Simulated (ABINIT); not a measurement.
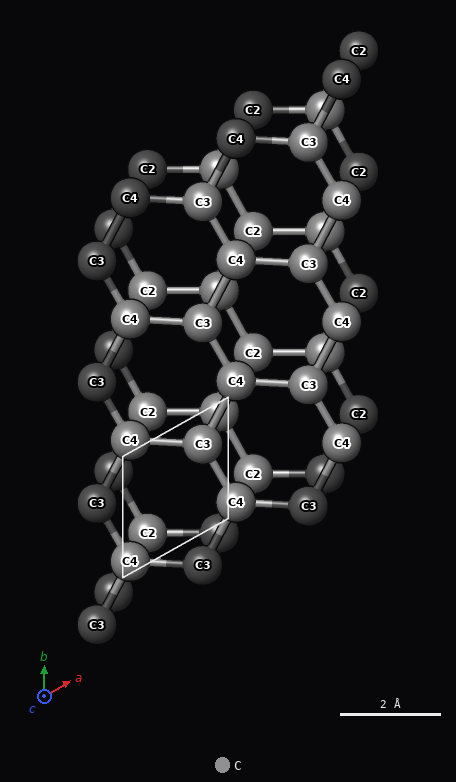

Figure 1. The input geometry (ball-and-stick view of the cell of the calculation, set on other vectors, repeated 2 × 3 × 1, along the c axis; neighbours outside the cell are drawn fainter; atoms are numbered from 1 in the order of the input). Near neighbours in the crystal (not all of them lie inside the picture): C has 3 C at 1.35 to 1.46 Å.

# Single-point calculation, with input and output: C

System: C (4 atoms in the cell).
Method: Kohn-Sham DFT of a periodic cell, PBE, JTH PAW PBE v2.0 (ABINIT 10.8.3).

The structure derives from a Materials Project entry. The run did not end well.

### Log
```
.Version 10.8.3 of ABINIT
 Symmetries : space group P1 (#  1); Bravais aP (primitive triclinic)
================================================================================
 Values of the parameters that define the memory need of the present run
     intxc =       0    ionmov =       0      iscf =      17    lmnmax =       8
     lnmax =       4     mgfft =      64  mpssoang =       2    mqgrid =    3001
     natom =       4  nloc_mem =       2    nspden =       1   nspinor =       1
    nsppol =       1      nsym =       1    n1xccc =       1    ntypat =       1
    occopt =       3   xclevel =       2
       mpw =        1187          nfft =      262144          nkpt =         868
 PAW method is used; the additional fine FFT grid is defined by:
   mgfftf=        90    nfftf =    729000
================================================================================
================================================================================

--------------------------------------------------------------------------------
------------- Echo of variables that govern the present computation ------------
--------------------------------------------------------------------------------
 -outvars: echo values of preprocessed input variables --------
            acell      1.5881502035E+01  1.5881502035E+01  1.5881502035E+01 Bohr
              amu      1.20110000E+01
          chkprim           0
      chksymtnons           0
             ecut      1.90000000E+01 Hartree
                       outvar_i_n : Printing only first  50 k-points.
              ixc          11
                       outvar_i_n : Printing only first  50 k-points.
         kptrlatt       12    0    0      0   12    0      0    0   12
          kptrlen      5.59293063E+01
            natom           4
            nband          12
            ngfft          64      64      64
          ngfftdg          90      90      90
             nkpt         868
            nstep         100
             nsym           1
           ntypat           1
                       prtocc : prtvol=0, do not print more k-points.
           occopt           3
        pawecutdg      3.80000000E+01 Hartree
          pawovlp      3.0000000000E+01
         pawxcdev           0
        prtebands           0
           prteig           0
           prtpot           1
         prtvclmb           1
           prtvha           1
            prtwf           0
            rprim      1.4673598000E-01  8.4718057500E-02  9.8554117260E-01
                      -1.4673598000E-01  8.4718057500E-02  9.8554117260E-01
                       0.0000000000E+00 -1.6943611510E-01  9.8554117260E-01
          spgroup           1
           tolsym      1.00000000E-06
           tolvrs      1.00000000E-09
           tsmear      1.83746611E-03 Hartree
            typat      1  1  1  1
           useylm           1
                       outvars : Printing only first  50 k-points.
           xangst      1.3539172116E-02  1.4146359945E-02  2.1417848725E+00
                      -2.0297042888E-02  1.5077631160E-02  1.8718304269E+01
                      -2.1270028296E-02 -4.9746146184E-02  6.0999472356E+00
                      -2.2117228519E-02  2.7085910660E-02  2.2695599473E+01
            xcart      2.5585327272E-02  2.6732745975E-02  4.0473868296E+00
                      -3.8355852224E-02  2.8492593519E-02  3.5372468610E+01
                      -4.0194528170E-02 -9.4006592107E-02  1.1527229658E+01
                      -4.1795504565E-02  5.1184953018E-02  4.2888467268E+01
             xred      9.4997000000E-02  8.4018000000E-02  7.9573000000E-02
                       7.4861700000E-01  7.6507600000E-01  7.4625800000E-01
                       2.2522300000E-01  2.4247100000E-01  2.6878200000E-01
                       9.1075600000E-01  9.2869100000E-01  9.0070200000E-01
            znucl        6.00000

================================================================================

 chkinp: Checking input parameters for consistency.

================================================================================
== DATASET  1 ==================================================================

--- !DatasetInfo
iteration_state: {dtset: 1, }
dimensions: {natom: 4, nkpt: 868, mband: 12, nsppol: 1, nspinor: 1, nspden: 1, mpw: 1187, }
cutoff_energies: {ecut:  19.0, pawecutdg:  38.0, }
electrons: {nelect:   1.60000000E+01, charge:   0.00000000E+00, occopt:   3.00000000E+00, tsmear:   1.83746611E-03, }
meta: {optdriver: 0, ionmov: 0, optcell: 0, iscf: 17, paral_kgb: 0, }
...

 Exchange-correlation functional for the present dataset will be:
  GGA: Perdew-Burke-Ernzerhof functional - ixc=11
  J.P.Perdew, K.Burke, M.Ernzerhof, PRL 77, 3865 (1996)

 Real(R)+Recip(G) space primitive vectors, cartesian coordinates (Bohr,Bohr^-1):
 R(1)=  2.3303878  1.3454500 15.6518741  G(1)=  0.2145566  0.1238743  0.0212967
 R(2)= -2.3303878  1.3454500 15.6518741  G(2)= -0.2145566  0.1238743  0.0212967
 R(3)=  0.0000000 -2.6909000 15.6518741  G(3)=  0.0000000 -0.2477486  0.0212967
 Unit cell volume ucvol=  2.9445122E+02 bohr^3
 Angles (23,13,12)=  1.68756378E+01  1.68756378E+01  1.68756378E+01 degrees

 Coarse grid specifications (used for wave-functions):

 getcut: wavevector=  0.0000  0.0000  0.0000  ngfft=  64  64  64
         ecut(hartree)=     19.000   => boxcut(ratio)=   2.05603

 Fine grid specifications (used for densities):

 getcut: wavevector=  0.0000  0.0000  0.0000  ngfft=  90  90  90
         ecut(hartree)=     38.000   => boxcut(ratio)=   2.04221

--- Pseudopotential description ------------------------------------------------
- pspini: atom type   1  psp file is ./C.GGA_PBE-JTH.xml
 Pseudopotential format is: paw10
 basis_size (lnmax)=  4 (lmn_size=  8), orbitals=   0   0   1   1
 Spheres core radius: rc_sph= 1.50736703
 Shapefunction is SIN type: shapef(r)=[sin(pi*r/rshp)/(pi*r/rshp)]**2
 Radius for shape functions =  1.30052589
 Compensation charge density is not taken into account in XC energy/potential

   2.79953365E+02                                ecore*ucvol(ha*bohr**3)
--------------------------------------------------------------------------------

================================================================================

--- !BeginCycle
iteration_state: {dtset: 1, }
solver: {iscf: 17, nstep: 100, nline: 4, wfoptalg: 10, }
tolerances: {tolvrs: 1.00E-09, }
...

     iter   Etot(hartree)      deltaE(h)  residm     nres2
 ETOT  1  -23.039085046813    -2.304E+01 1.051E-01 2.058E+02
 ETOT  2  -22.995566594153     4.352E-02 1.911E-02 2.373E+01
 ETOT  3  -22.983076891773     1.249E-02 1.684E-02 1.116E+00
 ETOT  4  -22.982976352174     1.005E-04 1.122E-02 1.613E-01
 ETOT  5  -22.982868142280     1.082E-04 2.128E-03 5.003E-02
 ETOT  6  -22.982791341668     7.680E-05 2.488E-03 4.770E-03
 ETOT  7  -22.982789489821     1.852E-06 7.223E-04 4.536E-04
 ETOT  8  -22.982788752143     7.377E-07 2.070E-03 8.128E-05
 ETOT  9  -22.982788615132     1.370E-07 1.314E-03 3.363E-05
 ETOT 10  -22.982788488021     1.271E-07 1.243E-03 4.701E-06
 ETOT 11  -22.982788470298     1.772E-08 1.166E-03 3.081E-07
```

This output came from the following input.

### Input file
```
# Pseudopotentials
pp_dirpath "./"
pseudos "C.GGA_PBE-JTH.xml"

# Structure
acell 15.8815020349 15.8815020349 15.8815020349
rprim
     0.1467359800     0.0847180575     0.9855411726
    -0.1467359800     0.0847180575     0.9855411726
     0.0000000000    -0.1694361151     0.9855411726
ntypat 1
znucl 6
natom 4
typat 1 1 1 1
xred
     0.0949970000     0.0840180000     0.0795730000
     0.7486170000     0.7650760000     0.7462580000
     0.2252230000     0.2424710000     0.2687820000
     0.9107560000     0.9286910000     0.9007020000
chkprim 0
chksymtnons 0
tolsym 1.0e-6

# Plane-wave basis
ecut 19.0
pawecutdg 38.0
pawovlp 30

# k points
kptopt 1
ngkpt 12 12 12
nshiftk 1
shiftk 0.0 0.0 0.0

# Exchange and correlation
ixc 11

# Bands and occupations
nband 12
occopt 3
tsmear 0.05 eV

# SCF cycle
nstep 100
tolvrs 1.0e-9

# Output
iomode 3
prtwf 0
prteig 0
prtebands 0
prtden 1
prtvha 1
prtvclmb 1
prtpot 1
```

Run as:
```bash
abinit run.abi > log 2>&1
```

### What the run reported

```csv
quantity,value
outcome,stopped at the time limit
space group (tolerance 0.01 Å),P1 (1)
hardware,"1 thread of Arm Neoverse V1, 24 GiB of memory available, shared host"
wall time,39 min
peak memory,0.64 GiB
```

### Diagnosis

The run was cut off by its time limit, so the output is incomplete. Points of doubt noted for this run: PAW spheres overlap.
